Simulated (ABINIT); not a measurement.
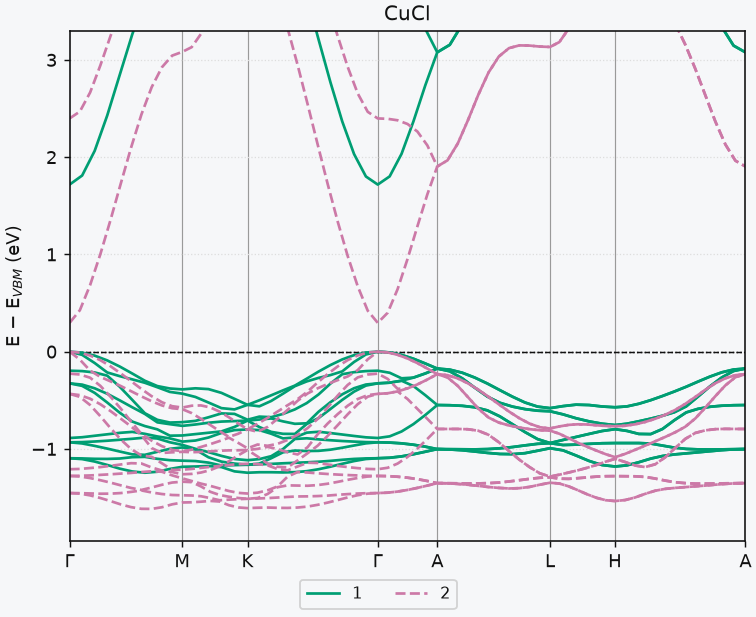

Band structures of wurtzite CuCl, space group P6_3mc, 4 atoms in the cell (a = 3.910 Å, c = 6.420 Å (hexagonal axes)), by two methods on the same cell. Each is counted from its own valence-band top.

Which curve is which? The methods: LDA, TB-mBJ.

1 is TB-mBJ; 2 is LDA. TB-mBJ gives a gap of 1.72 eV along the path and LDA gives a gap of 0.30 eV along the path.

Settings. TB-mBJ: JTH PAW LDA v2.0, no spin polarisation, no spin-orbit coupling, 7×7×3 k mesh, 844 eV cutoff, Fermi-Dirac smearing of 0.05 eV (ABINIT). LDA: JTH PAW LDA v2.0, no spin polarisation, no spin-orbit coupling, 8×8×4 k mesh, 707 eV cutoff, Fermi-Dirac smearing of 0.05 eV (ABINIT 10.8.3 (patched build)).

The usual form of CuCl is zincblende. LDA, GGA and most meta-GGA functionals understate gaps. TB-mBJ: the constant c of TB-mBJ comes from the pseudo density here, which moves gaps by up to 0.3 eV between sets of potentials. TB-mBJ: the PAW data sets were made with another functional.

Wall times with 4 atoms in the input: TB-mBJ band structure, 4.2 min on 4 MPI ranks of AMD EPYC 9R45 (Zen 5); LDA band structure, 7.4 min on one thread of Intel Xeon Platinum 8259CL (Skylake/Cascade Lake). This isn't a like-for-like benchmark. The hosts were shared, so the times are rough.
